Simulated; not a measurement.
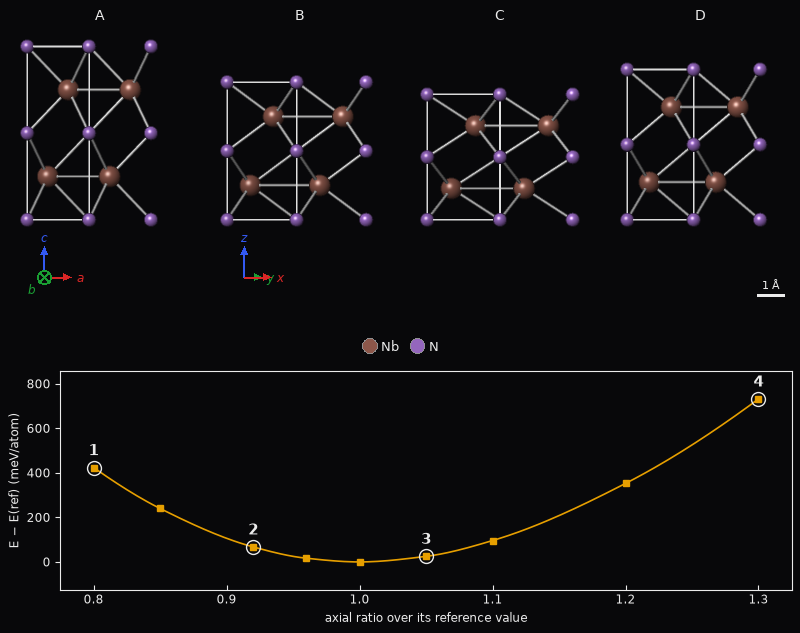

A scan of solid NbN (P6_3/mmc): the ratio of the cell's length along z to its lengths across, counted as 1 for the reference, is changed at fixed volume (a c/a path), with the atoms kept at their fractional coordinates. x, y and z are the Cartesian axes of the input. The frames are shuffled; the numbered points of the plot belong to them. A ball-and-stick model of the cell of the calculation, repeated 2 × 3 × 1 with one cell outlined, seen along the b axis.

All numbers below come from an electronic-structure code, DFT PBE, scalar-relativistic, plane waves, PAW. Settings: plane-wave cutoff 420 eV; k-point mesh 24 × 24 × 10; occupations gaussian; smearing width 0.15 eV; no spin polarisation. Energies (free energies at the smearing named) are counted from the relaxed crystal.

Which frame belongs to which numbered point?

Point 1 is frame C (the relative ratio 0.80, 424 meV/atom); 2 is frame B (the relative ratio 0.92, 67 meV/atom); 3 is frame D (the relative ratio 1.05, 25 meV/atom); 4 is frame A (the relative ratio 1.30, 732 meV/atom). The lowest computed point lies at the relative ratio 1.00 (0 meV/atom). The distortion keeps the space group P6_3/mmc. At the relative ratio 1.30 the cell of the drawing goes a 2.983 → 2.734 Å, b 2.983 → 2.734 Å, c 5.569 → 6.633 Å.

Cost: 9 of the runs behind this (PBE single point; inputs of 4 atoms) needed 4.5 to 6.5 s of wall time each (median 4.9 s), on one thread of AMD EPYC 9R45 (Zen 5). Launch command: `dft run input.yaml --threads 1 --pin off --max-ram 2560MiB --backend cpu --events-out ev --progress --plain --runs-dir out`. The hosts were shared with other jobs. The program was a development build.
